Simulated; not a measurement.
A series of calculations on GaSe

Part 1: Relaxation

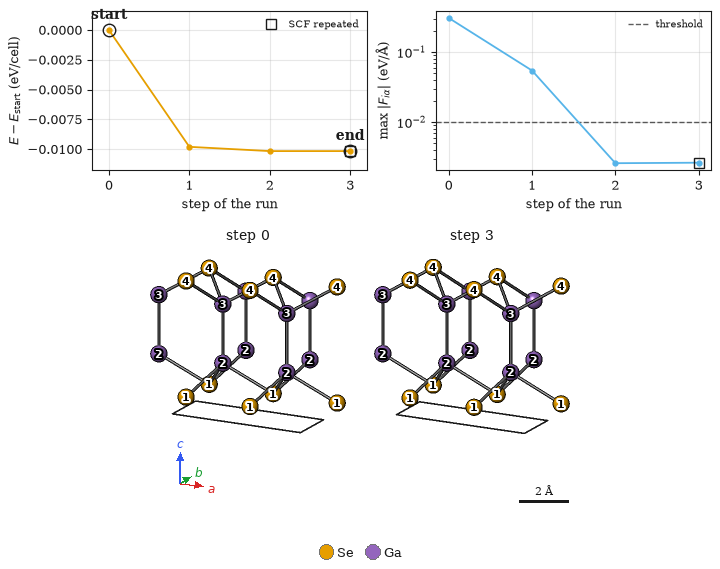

First and last geometry of a relaxation of a slab of composition GaSe, with the history of the run. A ball-and-stick model of the 2 × 1 repeat of the cell, outlined in the plane, without the vacuum, seen slightly off an axis.

Case: biaxial strain -0.020, atoms relaxed.

Level of theory: DFT PBE+D3(BJ), scalar-relativistic, plane waves, PAW.

Input file:
```yaml
crystal:
  lattice:
    - [3.6948970799, 0.0, 0.0]
    - [-1.8474485399, 3.1998747356, 0.0]
    - [0.0, 0.0, 35.5902716592]
  atoms:
    - { symbol: Se, position: [0.3333333333, 0.6666666667, 0.432460585] }
    - { symbol: Ga, position: [0.6666666667, 0.3333333333, 0.465658908] }
    - { symbol: Ga, position: [0.6666666667, 0.3333333333, 0.5343706262] }
    - { symbol: Se, position: [0.3333333333, 0.6666666667, 0.5675681421] }
  periodic: [true, true, false]
basis:
  ecutwfc: 420
kpoints:
  mp_grid: { grid: [9, 9, 1] }
  band_path:
    path:
      - [0, 0, 0]
      - [0.5, 0, 0]
      - [0.3333333333333, 0.3333333333333, 0]
      - [0, 0, 0]
    npoints: 8
hamiltonian:
  xc: pbe
  dispersion: d3bj
scf:
  occupations: { method: gaussian, width: 0.02 }
output:
  forces: true
  stress: true
  eigenvalues: true
  write_density: true
  write_potential: true
  elf: true
  volumetric_format: npy
relax:
  adjacent_minimum: "off"
  f_tol: 0.01
  max_steps: 40
```

Command:
```bash
dft run input.yaml --threads 2 --pin off --max-ram 6144MiB --backend cpu --events-out ev --progress --plain --runs-dir out
```

What do the curves and the structures tell?

Answer. It converged. Over 2 accepted moves (3 points after the start) the energy falls by 10.2 meV per cell of the calculation. The largest force component goes from 0.31 to 0.0026 eV/Å. 1 step only repeated the SCF at the same geometry. The largest moves relative to the layer's centre, 0.032 Å, are those of Se1 and Se4. Se1 goes along the normal (−c). By element the largest moves are Se 0.032 Å, Ga 0.002 Å. The cell doesn't change. Some distances before and after: Ga3–Se4 2.439 → 2.455 Å.

Part 2: Relaxation

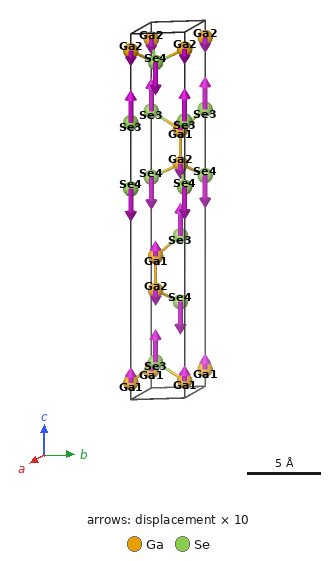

This is a relaxation of crystalline GaSe (set up in R3m). The starting structure is drawn; purple arrows show the displacements (the part carried along by the change of the cell is left out), magnified 10 times.

The picture is a ball-and-stick view of the conventional cell (3 times the calculation's cell), seen slightly off an axis. Lengths and directions refer to the drawn axes.

Theory: DFT PBE+D3(BJ), scalar-relativistic, plane waves, PAW. Settings: plane-wave cutoff 420 eV; k-point mesh 9 × 9 × 9; occupations gaussian; smearing width 0.02 eV; no spin polarisation; cell and atoms relaxed; force threshold 0.005 eV/Å; at most 80 steps.

### Describe the change and its energy.

After 5 accepted moves (7 points after the start) the energy has fallen by 16.7 meV per atom. Largest force component: 0.27 eV/Å at the start, 0.00016 eV/Å at the end. The pressure goes from 0.21 to 0.00 GPa. The line search rejected the trial step at point 3 of the run, counted from 0. At 1 point the geometry stayed and the basis and grid were re-selected for the new cell (energy shift of 0.4 meV per atom at most each time). The largest moves relative to the cell, 0.24 Å, are those of Se3 and Se4. Se4 goes along −c. By element the largest moves are Se 0.24 Å, Ga 0.11 Å. The drawn cell changes as follows: a = b 3.774 → 3.772 Å (0.0 %), c 26.114 → 23.803 Å (−8.9 %); the volume changes by −8.9 %. Among the contacts that change: Ga2–Se4 2.466 → 2.476 Å, Ga1–Se3 2.466 → 2.475 Å, Ga1–Ga2 2.436 → 2.444 Å. The run took of the order of 6 core-minutes on a shared host.

Part 3: A change

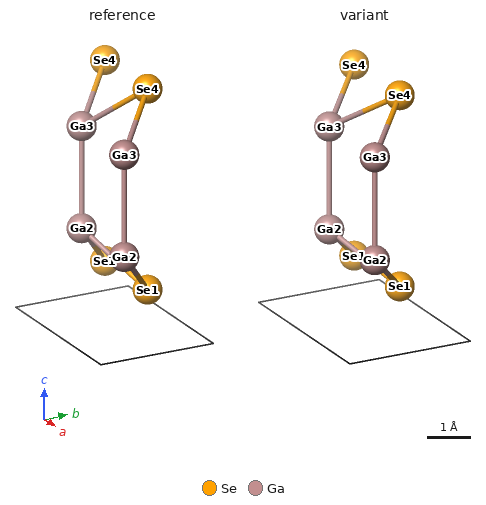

Left: a slab of composition GaSe (cut from the R3m phase). Right: the same structure after one change, at the same scale. Style: ball-and-stick. Shown: the 2 × 1 repeat of the cell, outlined in the plane, without the vacuum, slightly off an axis.

The calculation used DFT PBE+D3(BJ), scalar-relativistic, plane waves, PAW. Set-up: plane-wave cutoff 420 eV; k-point mesh 9 × 9 × 1; occupations gaussian; smearing width 0.02 eV; no spin polarisation.

### What distinguishes the right structure from the left one?

The sheet is strained in its plane (biaxially) by +7.0 %. The atoms are relaxed.

### And its effect?

In the plane the drawn cell goes a 7.541 → 8.068 Å (+7.0 %), b 3.770 → 4.034 Å (+7.0 %). The largest moves relative to the cell and the layer's centre, 0.12 Å, are those of Se1 and Se4. Se1 goes along the normal (+c). By element the largest moves are Se 0.12 Å, Ga 0.01 Å. Among the bonded contacts that change: Ga–Se 2.477 → 2.558 Å, Ga–Ga 2.445 → 2.461 Å. The space group stays P-6m2 (No. 187). The energy rises by 72.0 meV per atom.
